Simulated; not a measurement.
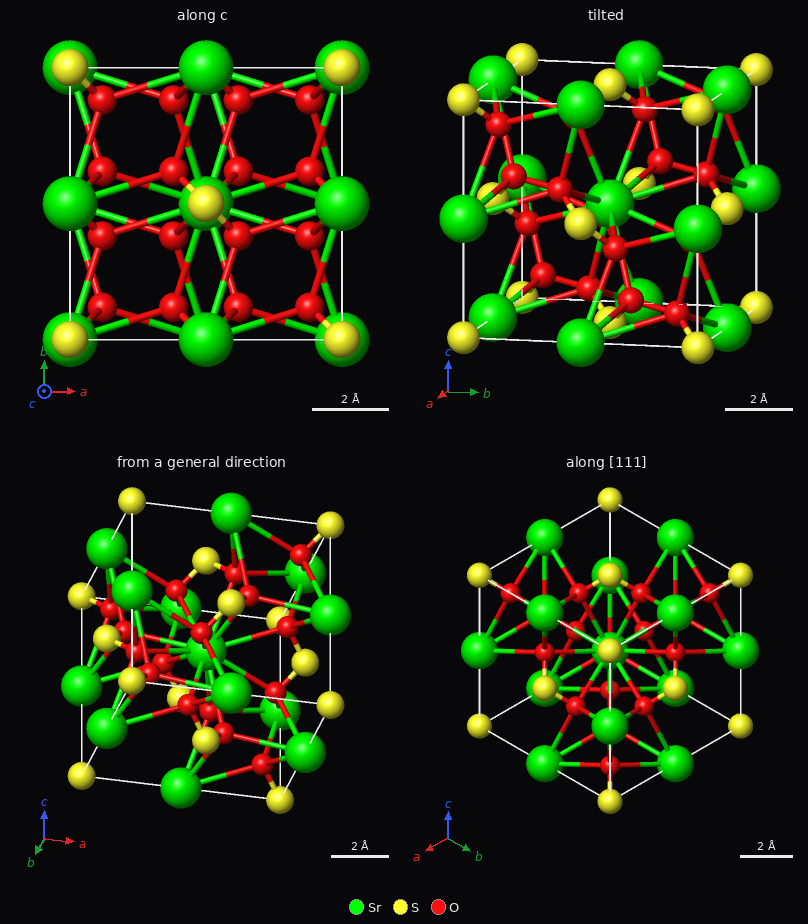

The crystal in a ball-and-stick representation, seen along the c axis, slightly off an axis, from a general direction and along [111]. One conventional unit cell is framed, with atoms on its boundary repeated.

Cell dimensions are a = 7.223 Å, b = 7.223 Å, c = 7.223 Å, α = 90.00°, β = 90.00°, γ = 90.00°.

Question: What ratio of elements does the structure have?

Answer: SrSO₄. The cell holds 4 Sr, 4 S, 16 O, counting shared atoms by their share.

Question: Identify the Bravais lattice.

Answer: Face-centred cubic.

The initial geometry was a structure listed in the Materials Project. Earlier steps of the study may have refined or changed the cell and positions. A calculation with the program used it as input.

Run time: the PBE single point behind this (6 atoms in its input) took 4 s of wall time on one thread (processor not recorded). The program was a development build.
